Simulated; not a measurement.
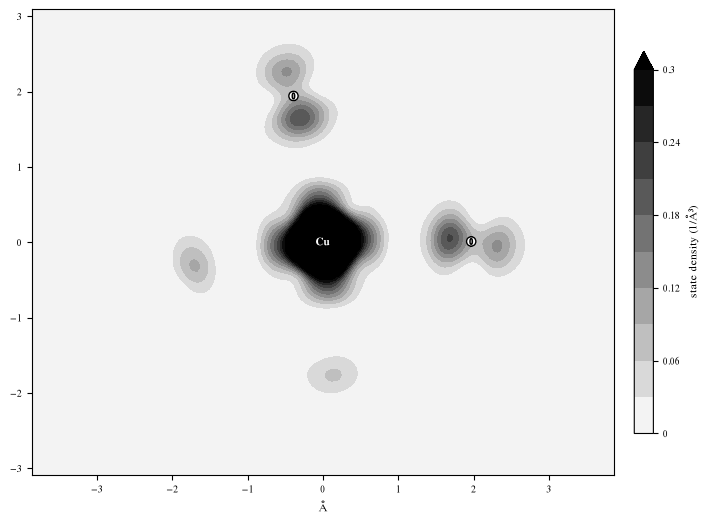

Figure. Cu on a gallium site in Ga2O3 (40-site supercell, relaxed). Density of the Kohn–Sham states between +0.43 and +0.57 eV from the Fermi level (set midway between the highest filled and lowest empty level), scaled to one electron: a map on a plane through the defect site (centre) and two of its neighbours; periodic copies of the defect may show near the edges.

Host space group R-3c; k mesh 3×3×3, Gaussian smearing of 0.05 eV; spin-polarised. The host cell comes from a database of computed structures, not from a measurement. Periodic copies of the defect are only 7.3 Å apart, so its states may overlap. The defect started at one place with small seeded moments; other sites and spin states weren't tried.

Computed with DFT PBE, scalar-relativistic, plane waves, PAW.

Core electrons are frozen (PAW), so the fields are smoothed inside the atomic spheres.

**Describe this state.**

The summed density of these states is localised: about 85 % of it stands above the even share that like atoms far from the site hold, and about 90 % lies on the seven atoms within 2.1 Å of the site, out of 40. The largest shares are on the Cu atom at the site (45 %) and six O atoms 2.0 Å from the site (45 % together). Shares are sums over atomic cells sized by the Bader volumes. Projected on a minimal set of atomic orbitals, a measure other than the cells, its character is O 2p (55 %) and Cu 3d (40 %). The window holds 2 spin-orbitals, empty, all of one spin. The perfect supercell's gap on this k mesh is 2.8 eV (semilocal functionals narrow gaps, and a coarse mesh can miss the band edges).

Run times: 4 timed runs behind this (inputs of 40 atoms) needed 3.9 s to 2.3 min of wall time each, on 4 threads of Intel Xeon 6975P-C (Granite Rapids). Launch command: `dft run input.yaml --threads 4 --pin off --max-ram 10240MiB --backend cpu --events-out ev --progress --plain --runs-dir out`. The machines were shared with other jobs. The program was a development build.
